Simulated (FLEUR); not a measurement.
# Ir: 5 runs along one coordinate

System: Ir (P6₃/mmc, 2 atoms in the cell).
Method: Kohn-Sham DFT of a periodic cell, LDA, all-electron, no spin polarisation (FLEUR MaX-R8.1 (later development tree)).

The 5 runs differ only in the geometry, by an even scaling of the cell at fixed fractional positions. The structure derives from a Materials Project entry.

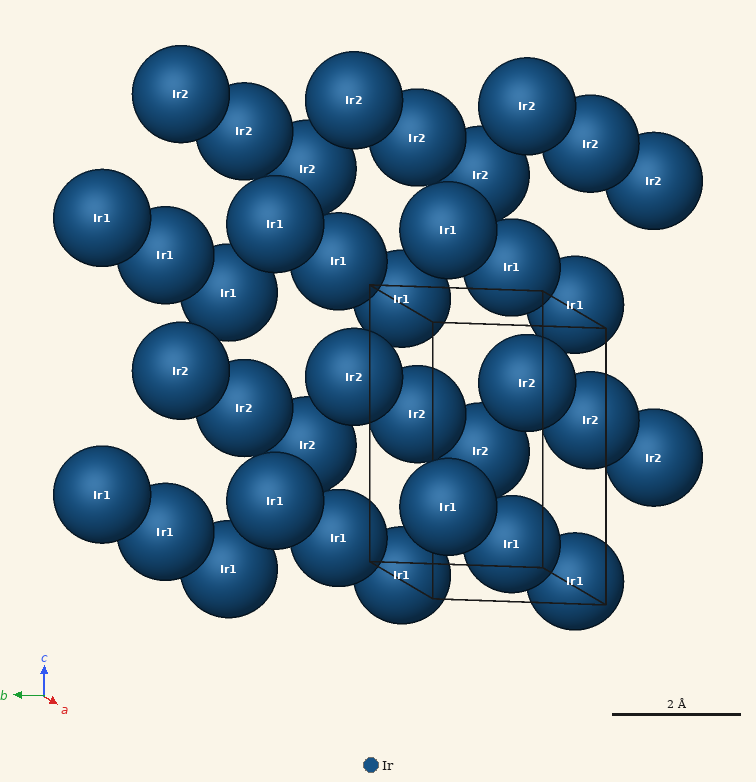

Figure 1. The structure of run 3 (spheres-only view of the cell of the calculation, repeated 3 × 3 × 2, seen at an oblique angle; atoms are numbered from 1 in the order of the input).

**Input of run 3**
```
<?xml version="1.0" encoding="UTF-8" standalone="no"?>
<fleurInput fleurInputVersion="0.39">
   <comment>
      Ir                                                                                                  
   </comment>
   <calculationSetup>
      <cutoffs Kmax="4.22" Gmax="13.1" GmaxXC="13.1" numbands="0"/>
      <scfLoop itmax="60" minDistance="0.00001" maxIterBroyd="15" imix="Anderson" alpha="0.05" precondParam="0.0" spinf="2.0" sdNocoIR="T"/>
      <coreElectrons ctail="T" frcor="F" kcrel="0" coretail_lmax="0"/>
      <xcFunctional name="vwn" relativisticCorrections="F"/>
      <magnetism jspins="1"/>
      <soc l_soc="F" theta="0.0" phi="0.0" spav="F"/>
      <expertModes spex="0" secvar="F"/>
      <geometryOptimization l_f="F" forcealpha="1.0" forcemix="BFGS" epsdisp="0.00001" epsforce="0.00001"/>
      <ldaU l_linMix="F" mixParam="0.05" spinf="1.0"/>
   </calculationSetup>
   <cell>
      <bzIntegration valenceElectrons="62.0" mode="hist" fermiSmearingEnergy="0.00183747">
         <kPointListSelection listName="default-1"/>
         <!-- k-points included here -->
         <xi:include xmlns:xi="http://www.w3.org/2001/XInclude" href="kpts.xml"> </xi:include>
      </bzIntegration>
      <!-- symmetry operations included here -->
      <xi:include xmlns:xi="http://www.w3.org/2001/XInclude" href="sym.xml"> </xi:include>
      <bulkLattice scale="1.0000000000">
         <bravaisMatrix>
            <row-1>    5.1993506860725649     0.0000000000000000     0.0000000000000000</row-1>
            <row-2>   -2.5996753430362824     4.5027697772576127     0.0000000000000000</row-2>
            <row-3>    0.0000000000000000     0.0000000000000000     8.4325059885413349</row-3>
         </bravaisMatrix>
      </bulkLattice>
   </cell>
   <atomSpecies>
      <species name="Iridium (Ir)" element="Ir" atomicNumber="77">
         <mtSphere radius="2.32" gridPoints="793" logIncrement="0.017"/>
         <atomicCutoffs lmax="10" lnonsphr="10"/>
         <electronConfig flipSpins="F">
            <coreConfig>(1s1/2) (2s1/2) (2p1/2) (2p3/2) (3s1/2) (3p1/2) (3p3/2) (4s1/2) (3d3/2) (3d5/2) (4p1/2) (4p3/2) (4d3/2) (4d5/2)</coreConfig>
            <valenceConfig>(4f5/2) (4f7/2) (5s1/2) (5p1/2) (5p3/2) (6s1/2) (5d3/2) (5d5/2)</valenceConfig>
            <stateOccupation state="(5d3/2)" spinUp="1.400000" spinDown="1.400000"/>
            <stateOccupation state="(5d5/2)" spinUp="2.100000" spinDown="2.100000"/>
         </electronConfig>
         <energyParameters s="6" p="6" d="5" f="5"/>
         <lo type="SCLO" l="0" n="5" eDeriv="0"/>
         <lo type="SCLO" l="0" n="5" eDeriv="1"/>
         <lo type="SCLO" l="1" n="5" eDeriv="0"/>
         <lo type="SCLO" l="1" n="5" eDeriv="1"/>
         <lo type="SCLO" l="3" n="4" eDeriv="0"/>
         <lo type="SCLO" l="3" n="4" eDeriv="1"/>
         <lo type="SCLO" l="2" n="5" eDeriv="2"/>
      </species>
   </atomSpecies>
   <atomGroups>
      <atomGroup species="Iridium (Ir)">
         <relPos label="                   1">1.000/3.000 -1.000/3.000 1.000/4.000</relPos>
         <relPos label="                   2">-1.000/3.000 1.000/3.000 -1.000/4.000</relPos>
         <force calculate="T" relaxXYZ="TTT"/>
      </atomGroup>
   </atomGroups>
   <output dos="F" band="F" slice="F">
      <checks vchk="F" cdinf="F"/>
      <bandDOS minEnergy="-.5*Htr" maxEnergy="0.5*Htr" sigma="0.015" storeEVData="T"/>
      <vacuumDOS vacdos="F" integ="F" star="F" nstars="0" locx1="0.0" locy1="0.0" locx2="0.0" locy2="0.0" nstm="0" tworkf="0.0"/>
      <unfoldingBand unfoldBand="F" supercellX="1" supercellY="1" supercellZ="1"/>
      <plotting iplot="0" polar="F">
         <plot TwoD="T" vec1="  1.0  0.0  0.0" vec2="  0.0  1.0  0.0" vec3="  0.0  0.0  1.0" zero="  0.0  0.0  0.0" file="plot"/>
      </plotting>
      <chargeDensitySlicing numkpt="0" minEigenval="0.0" maxEigenval="0.0" nnne="0" pallst="F"/>
      <specialOutput eonly="F"/>
      <moessbauerParams electricFieldGradient="T" isomerShift="T" coreHyperfine="T" valenceHyperfine="T"/>
      <magneticCircularDichroism mcd="F" energyLo="-10.0" energyUp="0.0"/>
   </output>
  <!-- We include the file relax.xml here to enable relaxations (see documentation) -->
  <xi:include xmlns:xi="http://www.w3.org/2001/XInclude" href="relax.xml"> <xi:fallback/> </xi:include>
</fleurInput>
```

Command:
```bash
inpgen -f crystal.txt -profile fastHighL; fleur_MPI
```

Lattice vectors (Å) and fractional positions of run 3:
```
   2.751378    0.000000    0.000000
  -1.375689    2.382763    0.000000
   0.000000    0.000000    4.462290
Ir  0.333333  0.666667  0.250000
Ir  0.666667  0.333333  0.750000
```

Run 2 has the same physical settings and fractional positions; its lattice vectors (Å) are:
```
   2.714193    0.000000    0.000000
  -1.357096    2.350560    0.000000
   0.000000    0.000000    4.401981
```

**Results, with one run withheld**

| run | volume per atom (Å³) | free energy per atom, from the lowest run given (meV) |
| --- | --- | --- |
| 1 | 13.749 | 0.00 |
| 2 | 14.042 | ? |
| 3 | 14.627 | 40.30 |
| 4 | 15.212 | 126.39 |
| 5 | 15.505 | 182.94 |

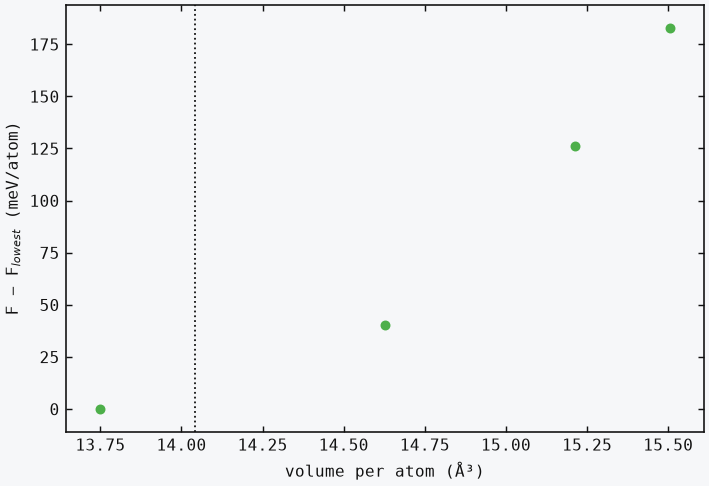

Figure 2. Free energy per atom of the runs given; the dotted line marks run 2.

What should run 2 give?

A quadratic polynomial in V^(−2/3) (the Birch–Murnaghan form), fitted to the 4 runs given, misses them by at most 0.34 meV per atom. With x = V^(−2/3) − 0.16629 Å⁻², it reads F = 54.644 − 16734 x + 1.2397e+06 x² (meV per atom). At run 2 it gives 0.05 meV per atom, and the run itself gives −0.56. The fit has its minimum at 13.893 Å³ per atom, where V d²F/dV² gives 381 GPa. Cell shape and fractional positions are held, so this is the stiffness under even scaling; the relaxed bulk modulus wasn't computed. So low a polynomial doesn't follow these energies more closely.

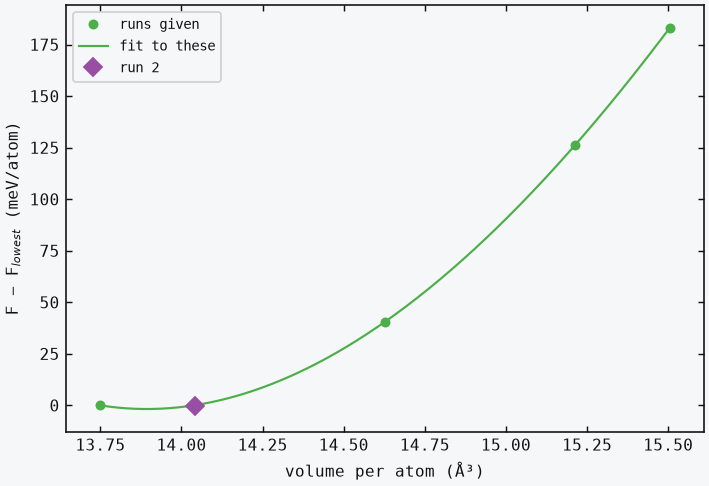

Figure 3. The fit and the withheld run.

**Output (run 2)**
```
Welcome to FLEUR        (www.flapw.de)
      MaX-Release 8.1          (www.max-centre.eu)

 ========== k-point set info ==========
 Selected k-point list: default-1
 k-point list type: mesh
 11 x 11 x 6
 Number of k points: 64

 ------------Calculation Setup---------------------------
 Number of MPI-tasks      :            1
 Number of PE/node        :            1
 Number of OMP-threads    :            1
 Most efficient MPI parallelization for:
           1           2           4           8          16          32          64
 Additional eigenvalue parallelization possible
 Number of basis functions:          350
 Approximate size of matrices (H+S) per k-point:         0.002 GB
 --------------------------------------------------------

 Iteration:     1   Distance:      14.27160219 me/bohr^3

 Iteration:     2   Distance:      13.07967165 me/bohr^3

 Iteration:     3   Distance:       6.00897516 me/bohr^3

 Iteration:     4   Distance:       1.17953225 me/bohr^3

 Iteration:     5   Distance:       0.98276245 me/bohr^3

 Iteration:     6   Distance:       0.10988552 me/bohr^3

 Iteration:     7   Distance:       0.07591811 me/bohr^3

 Iteration:     8   Distance:       0.00772250 me/bohr^3

 Iteration:     9   Distance:       0.00104039 me/bohr^3

 Iteration:    10   Distance:       0.00099084 me/bohr^3

 Iteration:    11   Distance:       0.00021035 me/bohr^3

 Iteration:    12   Distance:       0.00001777 me/bohr^3

 Iteration:    13   Distance:       0.00002299 me/bohr^3

 Iteration:    14   Distance:       0.00000233 me/bohr^3

 ********************************************************************
 Run finished successfully
 Stop message:
   all done
 ********************************************************************
```

Notes: Spin–orbit coupling is left out, which matters for Ir.

Run times: 5 timed runs behind this (LDA equation of state; inputs of 2 atoms) took 40 to 46 s of wall time each (median 42 s), on one thread of Arm Neoverse V1. The hosts were shared, so the times are rough.
